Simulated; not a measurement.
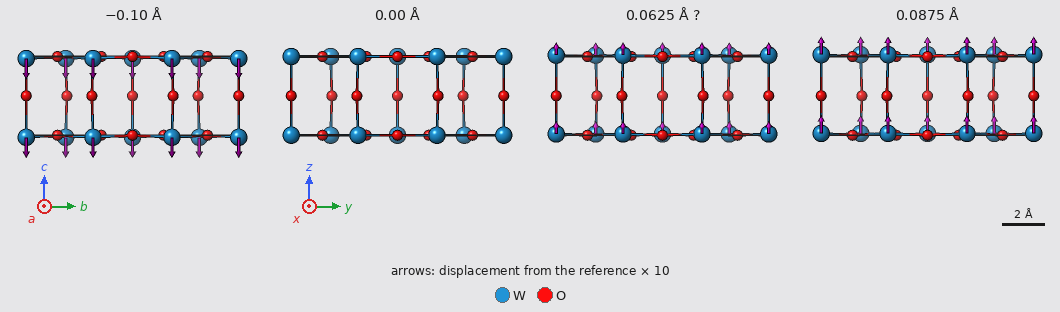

Solid W$_{3}$O$_{8}$ (Cmmm): the whole W sublattice is shifted rigidly, along Cartesian [0 0 1], all else fixed. A ball-and-stick model of the conventional cell (2 times the calculation's cell), repeated 1 × 1 × 1 with one cell outlined, seen along the a axis. Purple arrows: displacements from the reference. Lengths and directions refer to the drawn axes.

Theory: DFT PBEsol, scalar-relativistic, plane waves, PAW. Set-up: plane-wave cutoff 420 eV; k-point mesh 8 × 8 × 10; occupations gaussian; smearing width 0.15 eV; no spin polarisation. Energies (free energies at the smearing named) are counted from the relaxed crystal.

```tsv
displacement (Å)	E − E(ref) (meV/cell)
−0.1000	268.2
−0.0500	63.4
0.0000	0.0
0.0125	3.9
0.0250	15.6
0.0375	35.3
0.0625	?
0.0750	146.0
0.0875	201.9
```

Fill in the missing row.

A straight line between the two neighbours gives 109.1 meV/cell. A cubic through the four nearest rows (0.0250, 0.0375, 0.0750, 0.0875) gives, with Lagrange weights, (−0.2000)(15.6) + (0.5000)(35.3) + (1.0000)(146.0) + (−0.3000)(201.9) = 100.0 meV/cell. The calculation gives 100.1 meV/cell, so the cubic is 0.1 meV/cell too low and the straight line 9.0 meV/cell too high, as the curve bends upwards here.

The whole profile:

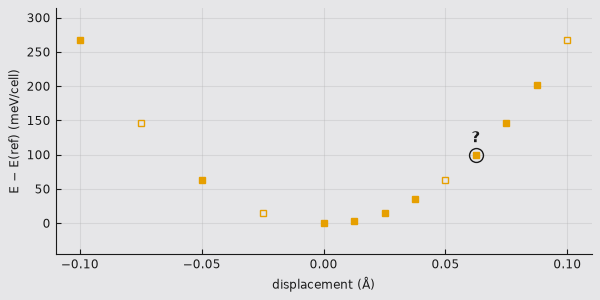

Time and hardware: 9 of the runs behind this (PBEsol single point; inputs of 11 atoms) took 22 to 33 s of wall time each (median 27 s), on 4 threads of Arm Neoverse V2. Launch command: `dft run input.yaml --threads 4 --pin off --max-ram 9216MiB --backend cpu --events-out ev --progress --plain --runs-dir out`. The hosts were shared, and the program was a development build.
